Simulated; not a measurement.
# CdS: what the fields show

```
Cd S
1.0
     4.09767    0.00000    0.00000
     2.04883   -3.54868   -3.82831
     2.04883    3.54868   -3.82831
Cd S
2 2
Direct
  0.76540 0.23460 0.23460
  0.26540 0.73460 0.73460
  0.67310 0.66023 0.99356
  0.17310 0.16023 0.49356
```

Space group P3m1; a cell that goes back to a database of computed crystals (as listed there, or changed since), not necessarily the ambient phase.

Theory: DFT PBE+D3(BJ), scalar-relativistic, plane waves, PAW.

The density is the valence pseudo-density of a PAW calculation; it isn't the true density close to the nuclei.

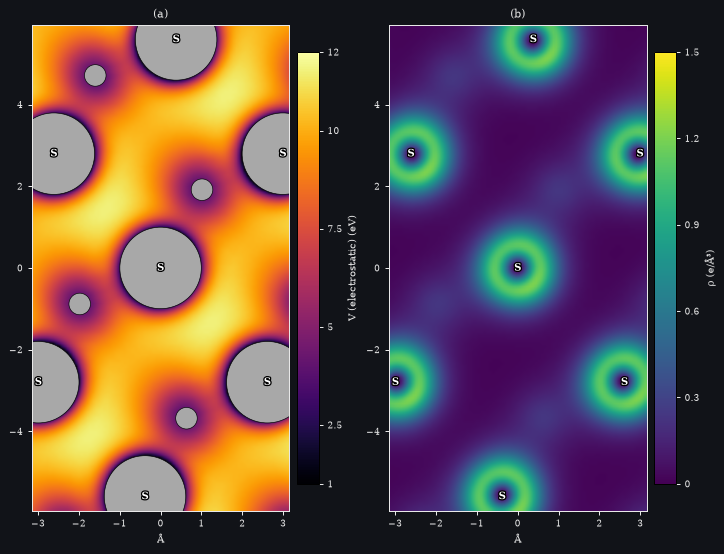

Figure 1. (a) electrostatic potential (local pseudopotential plus Hartree) felt by an electron; (b) valence electron density on the (110) plane of the calculation cell. Grey discs cover the atomic cores in the potential map.

> What does the map show?

Atoms in the plane: S. Between the atoms the lowest density in this plane is 0.02 e/Å³. Outside the cores the potential energy rises away from the atoms and is highest about 1.8 Å from the nearest atoms; its zero is arbitrary.

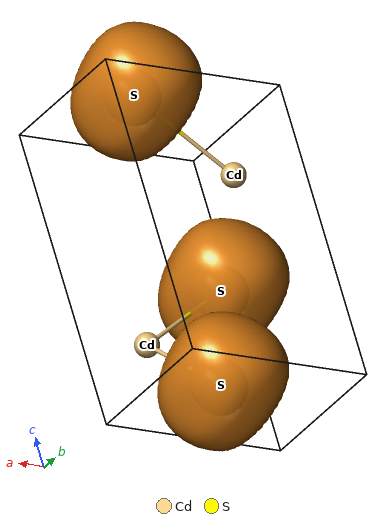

Figure 2. Isosurface of the electron localisation function at 0.7 (orange), seen at an oblique angle. Only the valence region is drawn (cores and ρ < 0.01 e/Å³ removed). Sticks mark near contacts.

> What do the ELF domains correspond to?

At this value the surface marks out two regions wrapped around S (the valence shell of each), counted in one cell of 4 atoms. Any copies at cell faces, edges or corners count once.


Cd–S (2.47 Å): the ELF peaks at about 0.85 in the valence shell of S, 0.8 Å from its nucleus, and is about 0.35 at the midpoint.

> Does the calculation make it a metal, or give it a gap?

It is gapped, with a Kohn–Sham gap of 0.91 eV on the k-point mesh (the band edges may lie off the mesh, which would make the gap smaller).

Timing: the PBE+D3(BJ) single point behind this (4 atoms in its input) took 58 s of wall time on one thread of Arm Neoverse V1, with a peak memory of 0.59 GiB. Launch command: `dft run input.yaml --threads 1 --pin off --max-ram 2560MiB --backend cpu --events-out ev --progress --plain --runs-dir out`. The host was shared with other jobs. The program was a development build.
